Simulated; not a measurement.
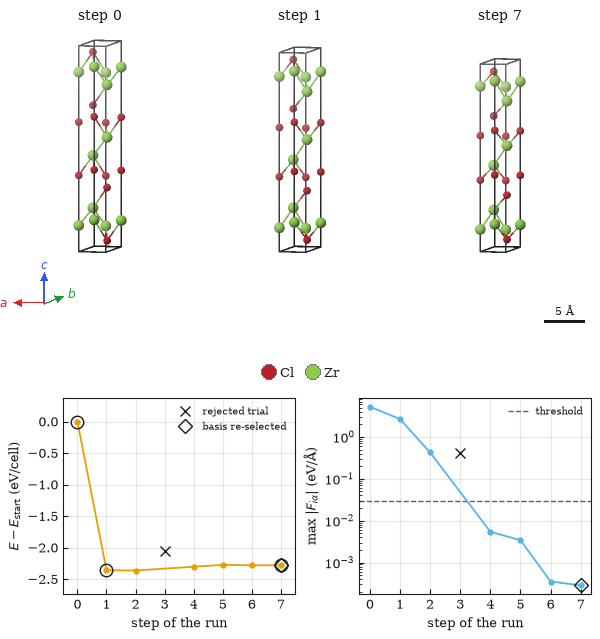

Frames of a relaxation of a crystal of ZrCl (set up in R-3m), marked on the history of the run. The picture is a ball-and-stick view of the conventional cell (3 times the calculation's cell), seen from a free direction. Lengths and directions refer to the drawn axes.

The start goes back to a measured structure.

Level of theory: DFT, PAW plane waves, PBE.

Input
```yaml
crystal:
  lattice:
    - [1.713403, 2.967694, 0.0]
    - [-1.713403, 2.967694, 0.0]
    - [0.0, -1.978463, 8.930466]
  atoms:
    - { symbol: Cl, position: [0.3708, 0.3708, 0.1124] }
    - { symbol: Cl, position: [0.6292, 0.6292, 0.8876] }
    - { symbol: Zr, position: [0.1276, 0.1276, 0.3828] }
    - { symbol: Zr, position: [0.8724, 0.8724, 0.6172] }
  symmetry: { tolerance: 0.0003 }
kpoints:
  mp_grid: { grid: [7, 7, 7], shift: [0, 0, 0] }
magnetization:
  spin_polarized: false
scf:
  occupations: { method: fermi_dirac }
  lower_state_search: "off"
hamiltonian:
  pseudopotentials: { kind: paw }
  xc: pbe
basis:
  ecutwfc: 420
  fft_grid_basis: typed
relax:
  max_steps: 40
  cell: { p_target: 20.0 }
  f_tol: 0.03
output:
  forces: true
  stress: true
  eigenvalues: true
  bader: true
  populations: true
  elf: true
  write_potential: true
  volumetric_format: npy
  dos:
    e_range: [-12, 8]
    de: 0.05
    projected: { site_lists: { Cl: [Cl], Zr: [Zr] } }
checkpoint:
  read: saved_state
```

Launched with:
```bash
dft run input.yaml --threads 2 --pin off --max-ram 3584MiB --backend cpu --events-out ev --progress --plain --runs-dir out
```

Q: Describe the path.

A: The energy falls by 2.279 eV per cell of the calculation in 5 accepted moves (7 points after the start). With the target pressure of 20 GPa, the enthalpy E + pV changes by −4.458 eV per cell of the calculation. The largest force component goes from 5.3 to 0.00028 eV/Å. The pressure goes from −0.80 to 19.99 GPa. The line search rejected the trial step at point 3 of the run, counted from 0. The SCF was repeated once at an unchanged geometry on a basis and grid sized afresh for the cell, which shifted the energy by 1.0 meV per cell of the calculation at most. The largest moves relative to the cell, 0.26 Å, are those of Cl1 and Cl2. Cl2 goes along −c. By element the largest moves are Cl 0.26 Å, Zr 0.22 Å. The volume changes by −19.2 %, with a = b 3.427 → 3.225 Å (−5.9 %), c 26.791 → 24.436 Å (−8.8 %). Near-neighbour distances that change, for instance: Cl1–Zr3 3.122 → 2.538 Å, Zr3–Zr3 3.427 → 3.225 Å, Zr3–Zr4 2.880 → 2.990 Å. Among the angles between lasting bonds that change: Zr3–Cl1–Zr3 66.6° → 78.9°, Cl1–Zr3–Cl1 66.6° → 78.9°, Zr4–Zr3–Zr4 73.0° → 65.3°. The space group stays R-3m (No. 166). The run took 34 s on 2 threads of Arm Neoverse V2, with other jobs on the host, peak memory 0.48 GiB. Energy changes below include the shifts from bases selected anew. From step 0 to 1: Zr atoms move most (0.19 Å), volume −7.7 %, energy −2.358 eV per cell of the calculation. From step 1 to 7: Cl atoms move most (0.13 Å), volume −12.4 %, energy +79.3 meV per cell of the calculation.
